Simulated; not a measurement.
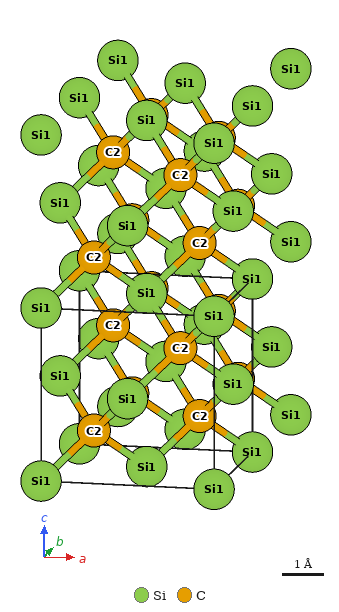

Reference structure: a symmetric starting cell of SiC. The picture is a ball-and-stick view of the conventional cell (4 times the calculation's cell), repeated 1 × 2 × 2 with one cell outlined, seen slightly off an axis. Lengths and directions refer to the drawn axes.

All numbers below come from an electronic-structure code, DFT PBEsol, scalar-relativistic, plane waves, PAW. Set-up: plane-wave cutoff 420 eV; k-point mesh 12 × 12 × 12; occupations gaussian; smearing width 0.02 eV; no spin polarisation.

Now this is done to it. All lengths are scaled by +2.8 % (volume +8.7 %), the atoms keeping their fractional coordinates. No relaxation follows. The starting cell wasn't computed here and needn't be at equilibrium, so the pressure needn't be due to the change alone.

What is the effect?

Answer. Some distances before and after: C–Si 1.883 → 1.936 Å. The space group stays F-43m (No. 216). The pressure is −14.7 GPa (not all of it need come from the change, since the unchanged cell can be under pressure at this level too). All forces vanish by symmetry.

Drawn alike, the variant:

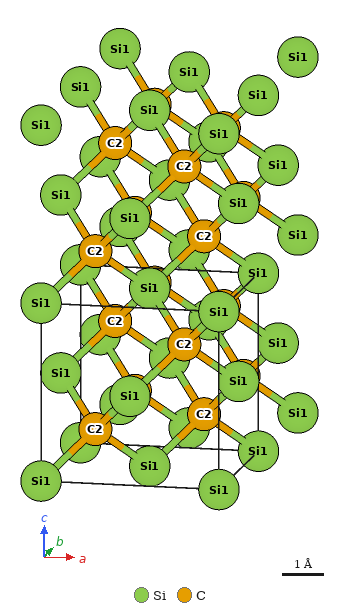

Run time: the PBEsol single point behind this (2 atoms in its input) took 5 s (wall time) on one thread (processor not recorded). The command was `dft run input.yaml --threads 1 --pin off --max-ram 1331MiB --backend cpu --events-out ev --progress --plain --runs-dir out`. The program was a development build.
